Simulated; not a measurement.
**MgMnGe: density, localisation and related maps**

Input

```
crystal:
  lattice:
    - [3.97, 0.0, 0.0]
    - [0.0, 3.97, 0.0]
    - [0.0, 0.0, 6.552]
  atoms:
    - { symbol: Mg, position: [0.5, 0.0, 0.1623] }
    - { symbol: Mg, position: [0.0, 0.5, 0.8377] }
    - { symbol: Mn, position: [0.0, 0.0, 0.5], spin: 2.74 }
    - { symbol: Mn, position: [0.5, 0.5, 0.5], spin: 2.74 }
    - { symbol: Ge, position: [0.5, 0.0, 0.7483] }
    - { symbol: Ge, position: [0.0, 0.5, 0.2517] }
basis:
  ecutwfc: 420
kpoints:
  mp_grid: { grid: [10, 10, 6] }
hamiltonian:
  xc: pbe
scf:
  occupations: { method: gaussian, width: 0.1 }
output:
  forces: true
  stress: true
  eigenvalues: true
  populations: true
  write_density: true
  write_potential: true
  elf: true
  volumetric_format: npy
magnetization:
  spin_polarized: true
```

Run with:

```sh
dft run input.yaml --threads 1 --pin off --max-ram 2560MiB --backend cpu --events-out ev --progress --plain --runs-dir out
```

Below, planes, directions and counts refer to the conventional cell (a = 3.97 Å, b = 3.97 Å, c = 6.55 Å, α = 90.00°, β = 90.00°, γ = 90.00°).

Space group P4/nmm; not relaxed (largest force 0.8 eV/Å); computed pressure about −4 GPa in this cell; the SCF solution may not be the lowest one; the program warned that another magnetic order may lie lower; spin-polarised.

Computed with an electronic-structure code, DFT PBE, scalar-relativistic, plane waves, PAW.

The density is the valence pseudo-density of a PAW calculation; it isn't the true density close to the nuclei.

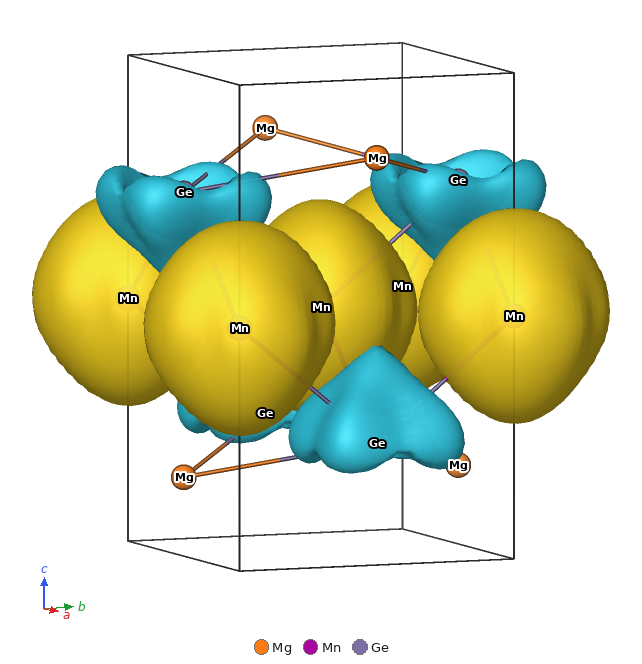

Figure 1. Isosurfaces of the spin density (up minus down) at +0.02 (yellow) and −0.02 e/Å³ (cyan), seen slightly off an axis. Sticks mark near contacts.

Q: Describe the spin distribution.

A: The spin density sits on Mn: +2.4 μB (×2) in one cell of 6 atoms, with smaller moments on Ge (up to −0.10 μB): parallel moments (a ferromagnetic arrangement) in this solution. The cell of the calculation (6 atoms) carries 4.7 μB of net spin moment.

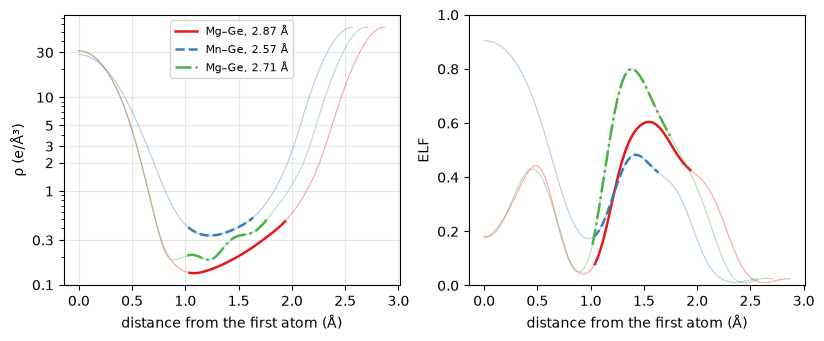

Figure 2. Valence charge density (pseudo) and ELF along straight lines between neighbouring atoms. Thin, pale parts lie inside the atomic spheres.

Q: Compare the contacts.

A: Mg–Ge (2.87 Å): ρ is about 0.18 e/Å³ halfway, with its minimum of 0.13 e/Å³ about 1.1 Å from Mg; the ELF reaches about 0.60 near the midpoint.
Mn–Ge (2.57 Å): the density is about 0.34 e/Å³ at the midpoint; the ELF is about 0.40 at the midpoint.
Mg–Ge (2.71 Å): ρ is about 0.25 e/Å³ halfway, with its minimum of 0.18 e/Å³ about 1.2 Å from Mg; the ELF peaks at about 0.80 in the valence shell of Ge, 1.3 Å from its nucleus, and is about 0.80 at the midpoint.

The PBE single point behind this (6 atoms in its input) took 91 s (wall time) on one thread of Arm Neoverse V2, with a peak memory of 0.82 GiB. The host was shared, and the program was a development build.
